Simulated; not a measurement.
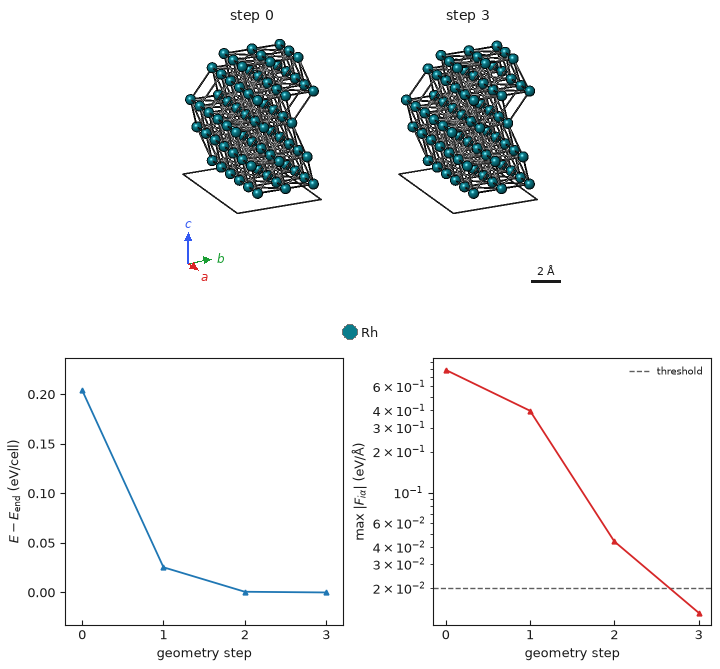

First and last geometry of a constrained relaxation of a slab of composition Rh (cut from the Fm-3m phase), with the history of the run. Style: ball-and-stick. Shown: the 1 × 3 repeat of the cell, outlined in the plane, without the vacuum (origin shifted), slightly off an axis.

Case: stripe over 3 of 6 cells, two steps. 12 atoms are held fixed.

Theory: DFT PBE, scalar-relativistic, plane waves, PAW. (plane-wave cutoff 420 eV; k-point mesh 2 × 12 × 1; occupations gaussian; smearing width 0.1 eV; no spin polarisation; dipole correction; atoms relaxed in a fixed cell; force threshold 0.02 eV/Å; at most 45 steps)

> Read the history and describe the run.

It converged. The largest move is that of a Rh atom, 0.16 Å at 42° to the normal (−c side). The cell doesn't change. Near-neighbour distances that change, for instance: Rh–Rh 2.708 → 2.588 Å, Rh–Rh 2.708 → 2.622 Å, Rh–Rh 2.708 → 2.774 Å, Rh–Rh 2.708 → 2.653 Å. Over 3 geometry steps the energy falls by 0.204 eV per cell of the calculation. The largest force component left free by the constraints goes from 0.79 to 0.013 eV/Å.

```json
{"step": "0", "E − E(0), meV/atom": "0.00", "largest force component, eV/Å": "0.7934"}
{"step": "1", "E − E(0), meV/atom": "-6.62", "largest force component, eV/Å": "0.3982"}
{"step": "2", "E − E(0), meV/atom": "-7.54", "largest force component, eV/Å": "0.0439"}
{"step": "3", "E − E(0), meV/atom": "-7.56", "largest force component, eV/Å": "0.0132"}
```

Run time: a run of the PBE relaxation behind this (27 atoms in its input) needed 2.4 min (wall time) on 4 threads of AMD EPYC 9R45 (Zen 5), with a peak memory of 4.8 GiB. Command: `dft run input.yaml --threads 4 --pin off --max-ram 11264MiB --backend cpu --events-out ev --progress --plain --runs-dir out`. The host was shared with other jobs. The program was a development build.
